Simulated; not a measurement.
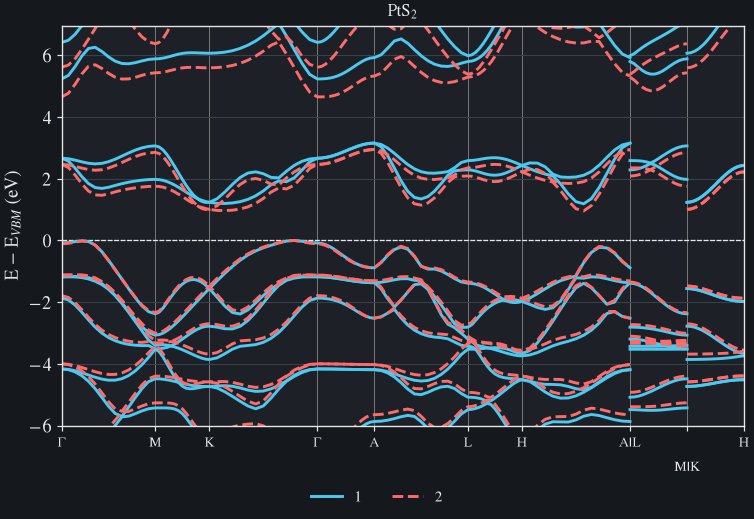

Band structures of CdI2-type PtS2, space group P-3m1 (No. 164), 3 atoms in the cell (a = 3.543 Å, c = 5.039 Å (hexagonal axes)), by two methods on the same cell. Each is counted from its own valence-band top.

Question: Which curve is which? The methods: r2SCAN, PBEsol.

Answer: 1 is r2SCAN; 2 is PBEsol. r2SCAN gives a gap of 1.19 eV along the path and PBEsol gives a gap of 0.96 eV along the path.

Settings. r2SCAN: built-in PAW, no spin polarisation, no spin-orbit coupling, 9×9×5 k mesh, 500 eV cutoff, Fermi-Dirac smearing of 0.05 eV. PBEsol: built-in PAW, no spin polarisation, no spin-orbit coupling, 9×9×5 k mesh, 420 eV cutoff, Fermi-Dirac smearing of 0.05 eV.

Points of the k mesh that the path doesn't sample narrow the gap to 0.92 eV (PBEsol). Bands are joined in order of energy. The cell is at 6 GPa in PBEsol and 9 GPa in r2SCAN. Spin-orbit coupling is left out, which matters for Pt. The PAW data sets were made with another functional. LDA, GGA and most meta-GGA functionals understate gaps. r2SCAN: forces of over 1 eV/Å show positions far from the minimum, so gaps and moduli don't describe the material at rest.

Wall time of the runs with 3 atoms in the input: r2SCAN band structure, 2.8 s on 2 threads of AMD EPYC 9R45 (Zen 5); PBEsol band structure, 3.5 s on 2 threads of Arm Neoverse V1. Each time covers all that its run computed. The hosts were shared with other jobs. The program was a development build.
